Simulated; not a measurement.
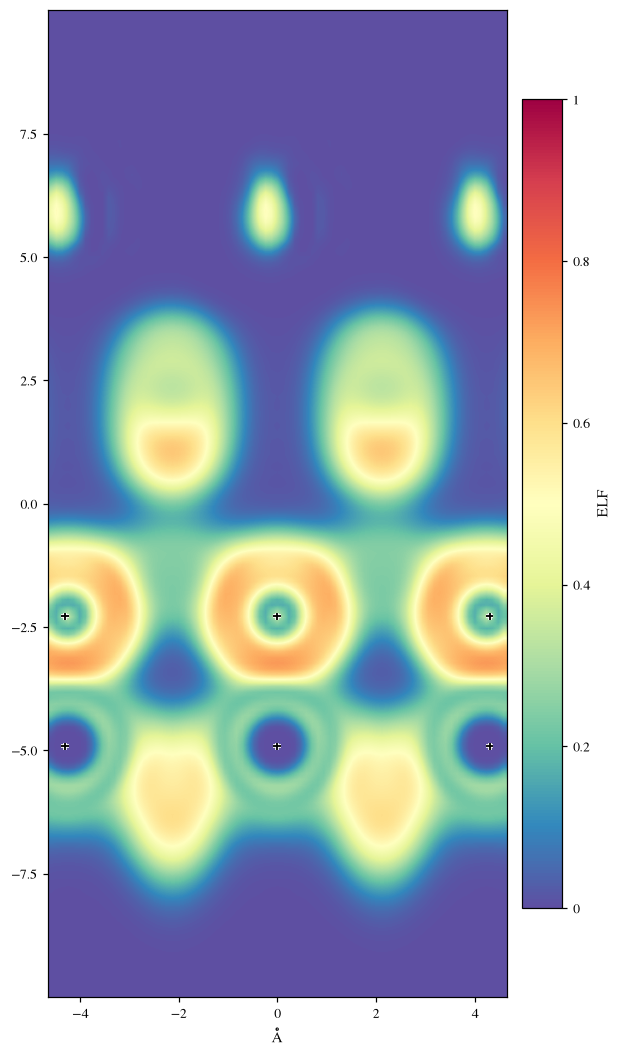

The electron localisation function on a plane through atoms (crosses mark nuclei in the plane).

These are results of DFT PBEsol, scalar-relativistic, plane waves, PAW, not measurements.

Candidates:
A. In$_{3}$As$_{3}$H$_{2}$ (slab), a = 4.30 Å, b = 4.30 Å, c = 26.91 Å, α = 90.00°, β = 90.00°, γ = 120.00°. Relaxed with some atoms or directions held in place (force components of up to 0.5 eV/Å remain).
B. Be$_{2}$Re, a = 2.63 Å, b = 2.63 Å, c = 11.31 Å, α = 90.00°, β = 90.00°, γ = 120.00°. Space group P6₃/mmc; computed without spin polarisation.
C. Ca$_{2}$As, a = 4.49 Å, b = 4.49 Å, c = 15.69 Å, α = 90.00°, β = 90.00°, γ = 90.00°. Space group I4/mmm.

### Which system is this?

Candidate A: In$_{3}$As$_{3}$H$_{2}$ on the (100) plane of the calculation cell, a cut from vacuum to vacuum, which holds In and As.

Run times: 3 timed runs behind this (inputs of 6 to 12 atoms) needed 39 s to 11 min of wall time each, on 1 to 4 threads of AMD EPYC 7R32 (Zen 2) or Arm Neoverse V2. The hosts were shared, so the times are rough. The program was a development build.
